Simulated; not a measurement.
Run report: AlPt, geometry relaxation (part 2 of 2)

Continued. System: AlPt (P2₁3, 8 atoms in the cell). Method: DFT PBEsol, scalar-relativistic, plane waves, PAW, no spin polarisation; cutoff 420 eV, 8×8×8 k-mesh, Fermi–Dirac smearing of 0.15 eV. The structure derives from a Materials Project entry.

Geometry of the input (Å; fractional positions):
```
4.8685  0.0000  0.0000
0.0000  4.8685  0.0000
0.0000  0.0000  4.8685
Al 0.8442  0.8442  0.8442
Al 0.6558  0.1558  0.3442
Al 0.3442  0.6558  0.1558
Al 0.1558  0.3442  0.6558
Pt 0.1540  0.1540  0.1540
Pt 0.3460  0.8460  0.6540
Pt 0.6540  0.3460  0.8460
Pt 0.8460  0.6540  0.3460
```

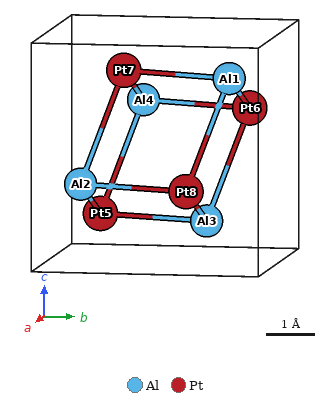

The geometry at step 3 of the log (ball-and-stick view of the cell of the calculation, seen slightly off an axis; atoms are numbered from 1 in the order of the input).

Log, continued:
```
SCF iter   1: F=—  HF=-51641.906344 eV  |F-HF|=—  |Δ(HF+E_count)|=         —  Δρ=1.72e-6  dr2=2.44e-9  ethr=7.51e-8  ⟨swp⟩=3.0  Hψ=15262  notcnv=0
eigensolver tolerance schedule: the retry pair's looser diagonalisation over-reported the residual by 25869.51 of it (diagonalisation noise at 1.68 of the residual, at the tolerance the schedule requests for it); recorded, not acted on — ethr = c·dr2/N_el stays at c = 1.0e-1
SCF iter   2: F=—  HF=-51641.906209 eV  |F-HF|=—  |Δ(HF+E_count)|=   1.35e-4  Δρ=8.41e-7  dr2=5.27e-10  ethr=2.90e-12  ⟨swp⟩=3.0  Hψ=5465  notcnv=0
SCF iter   3: F=—  HF=-51641.906209 eV  |F-HF|=—  |Δ(HF+E_count)|=  7.28e-12  Δρ=5.64e-7  dr2=2.11e-10  ethr=1.00e-12  ⟨swp⟩=1.0  Hψ=2340  notcnv=0
SCF iter   4: F=—  HF=-51641.906209 eV  |F-HF|=—  |Δ(HF+E_count)|=  7.28e-12  Δρ=1.70e-7  dr2=2.55e-11  ethr=1.00e-12  ⟨swp⟩=1.0  Hψ=2340  notcnv=0
SCF iter   5: F=-51641.906209 eV  HF=-51641.906209 eV  |F-HF|=2.18e-11  |Δ(HF+E_count)|=    0.00e0  Δρ=4.63e-8  dr2=2.32e-12  ethr=1.00e-12  ⟨swp⟩=4.8  Hψ=9118  notcnv=0
SCF 5 converged in 5 iterations: F = -51641.906209 eV  dr2 = 2.32e-12
relax step   5: F+E_penalty+E_count = -51641.90620884 eV  Δ(F+E_penalty+E_count) = -1.508e-5 eV  max|allowed force component| = 2.781e-4 eV/Å  Δτ_max = 0.0000 Å  P = -0.000 GPa  Ω = 115.467 Å³  stress off target by 3.86e-4 GPa  SCF on the basis re-selected at this cell (its energy is not comparable with the rows above)  (5 SCF iters)
basis re-selected at this cell: Δ(F+E_penalty+E_count) = -1.508e-5 eV, ΔP = +0.000 GPa vs the last step (what re-selecting the basis moved, of the pressure what is left beyond the Pulay correction that the steps carried, after the strain that the cell walked since its last selection, with what the two solves' SCF thresholds leave and, on support functions, any second-order correction that the steps lacked; it is no measure of the basis error at this ecutwfc). This SCF's stress stands 3.86e-4 GPa from its target on what of the cell is left free (relax.cell.stress_tol is 1.00e-2 GPa) and its largest allowed force component is 2.78e-4 eV/Å (relax.f_tol is 1.00e-3 eV/Å): within both
SCF converged after 5 iterations
Free energy (F): -51641.906209 eV
Harris-Foulkes:  -51641.906209 eV  (|F-HF|=2.18e-11)
Internal energy: -51641.802106 eV  (E = F + TS)
E sigma→0 (E₀):  -51641.854158 eV
Entropy (-TS):   -0.104102 eV (-13.013 meV/atom)
Fermi energy:    16.892100 eV
--- Per-component energies (eV) ---
  E_band       = -872.362562
  E_kinetic    = 2661.259100
  E_local      = -8663.840640  (includes V_loc(G=0)·N_el)
  E_nonlocal   = 847.052482
  E_hartree    = 3401.000318
  E_xc         = -1208.282372
  E_vxc        = -1338.582453  (∫ρ·V_xc dr)
  E_paw        = -39084.789882  (= ΣΔE_a)
  E_vpaw       = -1180.252360  (= ΣTr[D̂ρ^β])
  E_aug_tail   = 0.000714  (compensation charges beyond the density's cutoff)
  E_ewald      = -9595.426306
  E_core_change = 1.224481  (= ΣΔE_core)
  E_smearing   = -0.104102  (= −TS)
  E_closure    = 0.000000  (closes the sum)
  Σ components = -51641.906209   (vs F -51641.906209, Δ=0.00e0)
--- Forces (eV/Å), atoms counted from 1 ---
  atom   1  Al    -0.00027808    -0.00027808    -0.00027808
  atom   2  Al     0.00027808     0.00027808    -0.00027808
  atom   3  Al    -0.00027808     0.00027808     0.00027808
  atom   4  Al     0.00027808    -0.00027808     0.00027808
  atom   5  Pt     0.00003488     0.00003488     0.00003488
  atom   6  Pt    -0.00003488    -0.00003488     0.00003488
  atom   7  Pt     0.00003488    -0.00003488    -0.00003488
  atom   8  Pt    -0.00003488     0.00003488    -0.00003488
  max |Σ_I F_I| component: 1.16e-16 eV/Å
--- Stress (GPa, compression-positive) ---
       -0.000386       0.000000       0.000000
        0.000000      -0.000386       0.000000
        0.000000       0.000000      -0.000386
  P = ⅓ Tr σ = -0.0004 GPa (-0.004 kbar)
--- Band table (eV; the first three rows and the last of 45) ---
  k-point 0: bands = ["-81.9372", "-81.9307", "-81.9307", "-81.9307", "-36.2101", "-36.2101", "-36.2101", "-36.1562", "-36.1562", "-36.1562", "-36.1506", "-36.1048", "-36.1048", "-36.0798", "-36.0798", "-36.0798", "5.5007", "9.8266", "9.8266", "9.8266", "11.2783", "11.2783", "11.2783", "11.7644", "11.7644", "11.7644", "12.1447", "12.6374", "12.6374", "12.6480", "12.6480", "12.6480", "13.6296", "13.6296", "13.6296", "14.7020", "14.7020", "15.0194", "15.0194", "15.0194", "16.5607", "16.5607", "16.5607", "20.9893", "20.9893", "20.9893", "21.1638", "21.1638", "21.3205", "21.9202", "21.9202", "21.9202"]
  k-point 1: bands = ["-81.9370", "-81.9314", "-81.9306", "-81.9302", "-36.2152", "-36.2109", "-36.2031", "-36.1651", "-36.1587", "-36.1520", "-36.1449", "-36.1041", "-36.1026", "-36.0816", "-36.0814", "-36.0792", "5.6164", "9.5223", "9.8530", "9.9492", "11.1319", "11.2220", "11.3863", "11.5991", "11.7230", "12.0903", "12.2512", "12.2908", "12.3756", "12.5779", "12.8095", "12.9905", "13.5131", "13.6542", "13.8649", "14.6252", "14.6401", "14.6679", "14.9818", "15.4731", "16.1564", "16.4630", "17.3597", "20.1370", "20.4314", "20.5249", "20.5791", "21.0401", "21.3599", "21.8725", "22.1129", "22.5913"]
  k-point 2: bands = ["-81.9364", "-81.9324", "-81.9305", "-81.9299", "-36.2182", "-36.2131", "-36.1947", "-36.1705", "-36.1647", "-36.1559", "-36.1324", "-36.1024", "-36.0974", "-36.0856", "-36.0842", "-36.0799", "5.9585", "8.9101", "9.9101", "10.0147", "10.8988", "11.1272", "11.5474", "11.6802", "11.7152", "12.0263", "12.0615", "12.3163", "12.3321", "12.7669", "12.8886", "13.2797", "13.4731", "13.7072", "14.1510", "14.2960", "14.5026", "14.5132", "15.1180", "15.3245", "16.1985", "16.3250", "18.2055", "19.3568", "19.4899", "19.9516", "20.0378", "21.1016", "21.6195", "21.8297", "22.2541", "23.4871"]
  k-point 44: bands = ["-81.9323", "-81.9323", "-81.9323", "-81.9323", "-36.2056", "-36.2056", "-36.2056", "-36.2056", "-36.1384", "-36.1384", "-36.1384", "-36.1384", "-36.0812", "-36.0812", "-36.0812", "-36.0812", "9.3636", "9.3636", "9.3636", "9.3636", "10.6849", "10.6849", "10.6849", "10.6849", "11.8945", "11.8945", "11.8945", "11.8945", "12.3792", "12.3792", "12.3792", "12.3792", "14.0482", "14.0482", "14.0482", "14.0482", "14.2645", "14.2645", "14.2645", "14.2645", "15.9645", "15.9645", "15.9645", "15.9645", "23.2776", "23.2776", "23.2776", "23.2776", "23.9191", "23.9191", "23.9191", "23.9191"]
--- Relaxed structure (4 steps of the walk, 4 accepted, 1 SCFs on fresh bases) ---
  F+E_penalty+E_count = -51641.90620884 eV   max|allowed force component| = 2.781e-4 eV/Å   (the final SCF, on the basis selected at the relaxed cell)
  cell:  # Å, volume = 115.4673 Å³
    - [4.869521576867466, -7.703719777548943e-34, -2.0543252740130515e-33]
    - [-7.703719777548943e-34, 4.869521576867466, 6.419766481290786e-35]
    - [-1.79753461476142e-33, 6.419766481290786e-35, 4.869521576867466]
  atoms:
    - { symbol: Al, position: [0.8441942238298998, 0.8441942238298998, 0.8441942238298998] }
    - { symbol: Al, position: [0.6558057761700999, 0.15580577617010002, 0.3441942238299] }
    - { symbol: Al, position: [0.3441942238299, 0.6558057761700999, 0.15580577617010002] }
    - { symbol: Al, position: [0.15580577617010002, 0.3441942238299, 0.6558057761700999] }
    - { symbol: Pt, position: [0.1541653744250236, 0.1541653744250236, 0.1541653744250236] }
    - { symbol: Pt, position: [0.34583462557497635, 0.8458346255749767, 0.6541653744250236] }
    - { symbol: Pt, position: [0.6541653744250236, 0.34583462557497635, 0.8458346255749767] }
    - { symbol: Pt, position: [0.8458346255749767, 0.6541653744250236, 0.34583462557497635] }
```

Trajectory as extended XYZ (Å, eV, eV/Å), 5 frames, from step=1 to step=5:
```
8
Lattice="4.8685 0.0000 0.0000 0.0000 4.8685 0.0000 0.0000 0.0000 4.8685" Properties=species:S:1:pos:R:3:forces:R:3 step=1 energy=-51641.90616 pressure_GPa=0.13
Al    4.1099    4.1099    4.1099    0.0014   0.0014   0.0014
Al    3.1929    0.7587    1.6756   -0.0014  -0.0014   0.0014
Al    1.6756    3.1929    0.7587    0.0014  -0.0014  -0.0014
Al    0.7587    1.6756    3.1929   -0.0014   0.0014  -0.0014
Pt    0.7497    0.7497    0.7497    0.0062   0.0062   0.0062
Pt    1.6846    4.1188    3.1839   -0.0062  -0.0062   0.0062
Pt    3.1839    1.6846    4.1188    0.0062  -0.0062  -0.0062
Pt    4.1188    3.1839    1.6846   -0.0062   0.0062  -0.0062
8
Lattice="4.8701 0.0000 0.0000 0.0000 4.8701 0.0000 0.0000 0.0000 4.8701" Properties=species:S:1:pos:R:3:forces:R:3 step=2 energy=-51641.90616 pressure_GPa=-0.08
Al    4.1112    4.1112    4.1112    0.0008   0.0008   0.0008
Al    3.1940    0.7589    1.6762   -0.0008  -0.0008   0.0008
Al    1.6762    3.1940    0.7589    0.0008  -0.0008  -0.0008
Al    0.7589    1.6762    3.1940   -0.0008   0.0008  -0.0008
Pt    0.7504    0.7504    0.7504    0.0026   0.0026   0.0026
Pt    1.6846    4.1197    3.1855   -0.0026  -0.0026   0.0026
Pt    3.1855    1.6846    4.1197    0.0026  -0.0026  -0.0026
Pt    4.1197    3.1855    1.6846   -0.0026   0.0026  -0.0026
8
Lattice="4.8697 0.0000 0.0000 0.0000 4.8697 0.0000 0.0000 0.0000 4.8697" Properties=species:S:1:pos:R:3:forces:R:3 step=3 energy=-51641.90619 pressure_GPa=-0.02
Al    4.1108    4.1108    4.1108    0.0007   0.0007   0.0007
Al    3.1936    0.7588    1.6760   -0.0007  -0.0007   0.0007
Al    1.6760    3.1936    0.7588    0.0007  -0.0007  -0.0007
Al    0.7588    1.6760    3.1936   -0.0007   0.0007  -0.0007
Pt    0.7505    0.7505    0.7505    0.0018   0.0018   0.0018
Pt    1.6843    4.1192    3.1853   -0.0018  -0.0018   0.0018
Pt    3.1853    1.6843    4.1192    0.0018  -0.0018  -0.0018
Pt    4.1192    3.1853    1.6843   -0.0018   0.0018  -0.0018
8
Lattice="4.8695 0.0000 0.0000 0.0000 4.8695 0.0000 0.0000 0.0000 4.8695" Properties=species:S:1:pos:R:3:forces:R:3 step=4 energy=-51641.90619 pressure_GPa=-0.00
Al    4.1108    4.1108    4.1108   -0.0003  -0.0003  -0.0003
Al    3.1935    0.7587    1.6761    0.0003   0.0003  -0.0003
Al    1.6761    3.1935    0.7587   -0.0003   0.0003   0.0003
Al    0.7587    1.6761    3.1935    0.0003  -0.0003   0.0003
Pt    0.7507    0.7507    0.7507    0.0000   0.0000   0.0000
Pt    1.6840    4.1188    3.1855    0.0000   0.0000   0.0000
Pt    3.1855    1.6840    4.1188    0.0000   0.0000   0.0000
Pt    4.1188    3.1855    1.6840    0.0000   0.0000   0.0000
8
Lattice="4.8695 0.0000 0.0000 0.0000 4.8695 0.0000 0.0000 0.0000 4.8695" Properties=species:S:1:pos:R:3:forces:R:3 step=5 energy=-51641.90621 pressure_GPa=-0.00
Al    4.1108    4.1108    4.1108   -0.0003  -0.0003  -0.0003
Al    3.1935    0.7587    1.6761    0.0003   0.0003  -0.0003
Al    1.6761    3.1935    0.7587   -0.0003   0.0003   0.0003
Al    0.7587    1.6761    3.1935    0.0003  -0.0003   0.0003
Pt    0.7507    0.7507    0.7507    0.0000   0.0000   0.0000
Pt    1.6840    4.1188    3.1855    0.0000   0.0000   0.0000
Pt    3.1855    1.6840    4.1188    0.0000   0.0000   0.0000
Pt    4.1188    3.1855    1.6840    0.0000   0.0000   0.0000
```

Results in brief:

```json
{"quantity": "outcome", "value": "converged"}
{"quantity": "space group (tolerance 0.01 Å)", "value": "P2₁3 (198)"}
{"quantity": "electrons treated", "value": "84"}
{"quantity": "free energy", "value": "−51641.9062 eV"}
{"quantity": "Fermi energy", "value": "16.892 eV"}
{"quantity": "gap on the k-point mesh", "value": "none (metallic)"}
{"quantity": "pressure", "value": "0.00 GPa"}
{"quantity": "final volume", "value": "115.47 Å³"}
{"quantity": "largest force (length of the vector) at the end", "value": "under 0.001 eV/Å"}
{"quantity": "final cell", "value": "a = 4.870 Å, b = 4.870 Å, c = 4.870 Å, α = 90.00°, β = 90.00°, γ = 90.00°"}
{"quantity": "hardware", "value": "4 threads of AMD EPYC (Zen 5), 64 GiB of memory available, shared host"}
{"quantity": "wall time", "value": "8.6 s (CPU time 33 s)"}
{"quantity": "peak memory", "value": "0.63 GiB"}
```

Results are sensitive to the k-point mesh. Spin–orbit coupling is left out, which matters for Pt.
